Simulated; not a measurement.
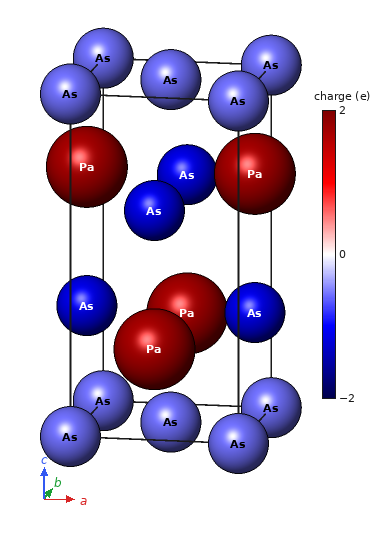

Spheres-only representation of a periodic structure, projected slightly off an axis. The simulation cell is drawn as a box. The atoms of this PaAs2 cell are coloured by their Bader charge.

Setup: unnamed code, DFT, PAW plane waves, PBE, spin-orbit; wavefunction cutoff 420 eV, 8×8×4 k-mesh, Fermi-Dirac smearing of 0.024 eV, no moments seeded, so the run stays non-magnetic, spinor wavefunctions.

Question: Interpret the colouring.

Answer: Most positive: Pa; most negative: As. Charges: about Pa +1.7 e; As -1.1 to -0.6 e.

The model is a structure as deposited in the Crystallography Open Database; its atoms and cell weren't optimised. It was the input of a calculation with the program.

At this level of theory the cell isn't at rest (compressed, at 6 GPa and force components up to 1.3 eV/Å), so its distances can differ from those at equilibrium, the more so the softer the solid.

Cost: the run behind this (6 atoms in its input) took 1.9 min (wall time) on 2 threads (processor not recorded). The program was a development build.
